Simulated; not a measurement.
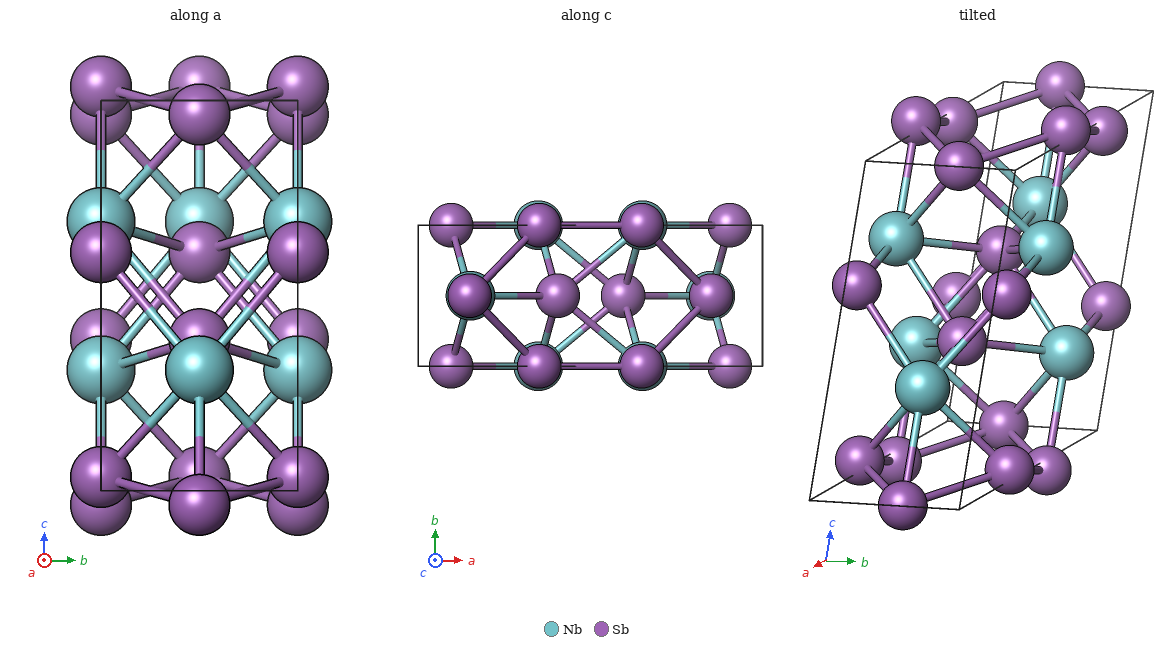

The figure gives a ball-and-stick picture of the atoms, viewed along the a axis, along the c axis and slightly off an axis. The parallelepiped is the conventional unit cell.

Which compound is drawn?

NbSb2. The cell holds 4 Nb, 8 Sb, counting shared atoms by their share.

Which Bravais lattice does it have?

Base-centred monoclinic.

Name the space group.

C2/m (No. 12), with Nb on 4i, Sb on 4i and Sb on 4i.

What is the topology of the bonding, in broad terms?

The bonds build a three-dimensional framework.

Its origin is a structure as deposited in the Crystallography Open Database, with elements exchanged, so it need not be a known form of the compound. Cell shown after relaxation with the program, DFT PBE, scalar-relativistic, plane waves, PAW.

Time and hardware: the PBE cell relaxation behind this (6 atoms in its input) needed 5.1 min on one thread of Intel Xeon at 2.7 GHz, with a peak memory of 1.1 GiB. The host was shared with other jobs. The program was a development build.
